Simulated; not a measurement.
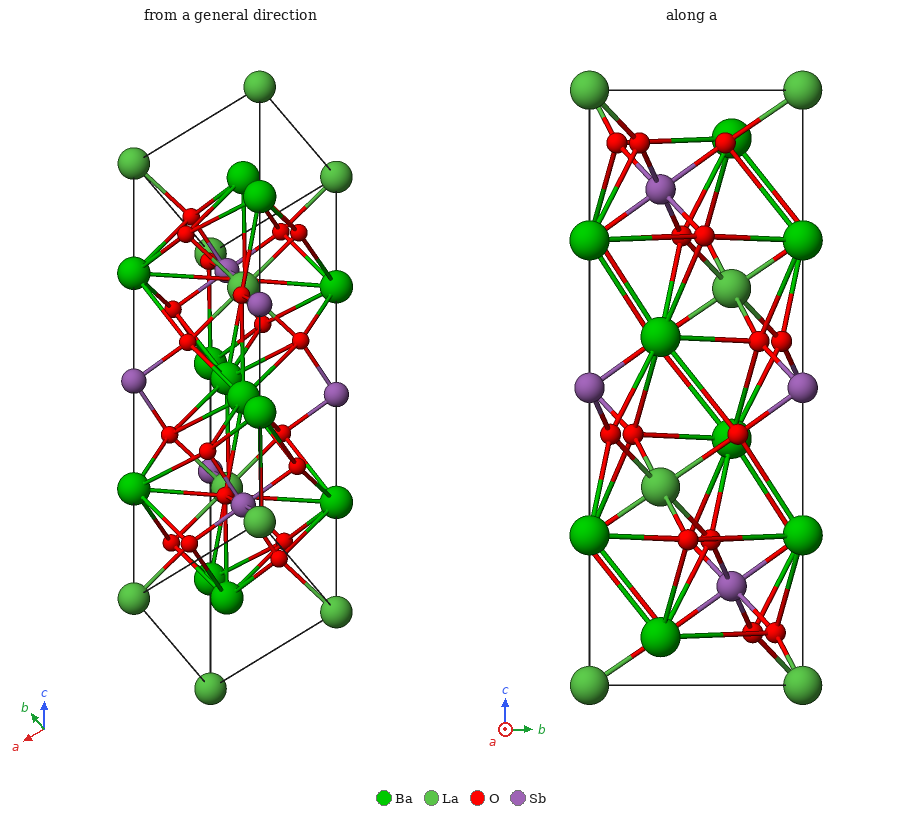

The crystal in a ball-and-stick representation, seen from a general direction and along the a axis. The parallelepiped is the conventional unit cell.

Contacts drawn as bonds: Ba–O up to 3.49 Å, La–O up to 2.99 Å, O–Sb up to 2.56 Å (cut-off distances).

The composition is Ba2LaSbO6.

Describe the environment of the La atoms.

Each La has six O in an octahedral arrangement.

In how many dimensions do the bonds extend?

The bonds build a three-dimensional framework.

The cell started as a structure listed in the Materials Project. Relaxation method: DFT PBE, scalar-relativistic, plane waves, PAW.

The PBE cell relaxation behind this (10 atoms in its input) took 36 s on 8 threads of Arm Neoverse V1, with a peak memory of 0.99 GiB. The host was shared with other jobs. The program was a development build.
